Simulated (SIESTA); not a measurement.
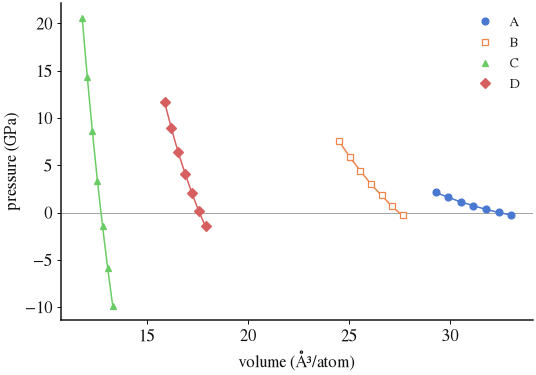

The plot gives the computed pressure against volume, with one curve for each compound, for HfC, KCl, PbS and SrO (all in space group Fm-3m (No. 225)). The labels are replaced by letters.

Method: DFT in numerical atomic orbitals with pseudopotentials, no spin polarisation; energies at scaled volumes of the given cell, shape and fractions fixed, counted from the fit's minimum, third-order Birch-Murnaghan fit (SIESTA 5.4.2). Level: PBE.

```
       setting                                                                     value
   occupations                                                               Fermi–Dirac
smearing width                                                                   0.05 eV
    potentials  PseudoDojo 0.4 standard, converted to PSML, two zetas on semicore shells
```

Question: Which letter stands for which compound?

Answer: A: KCl; B: PbS; C: HfC; D: SrO.

Note: mulliken charges mean little with such far-reaching orbitals; short basis over semicore shells (HfC); spin-orbit coupling left out, heavy elements (PbS).

Run times: 4 timed runs behind this (PBE equation of state; inputs of 2 atoms) took 2.8 to 9.6 min of wall time each, on one thread of various Arm Neoverse and Intel Xeon processors. The hosts were shared with other jobs.
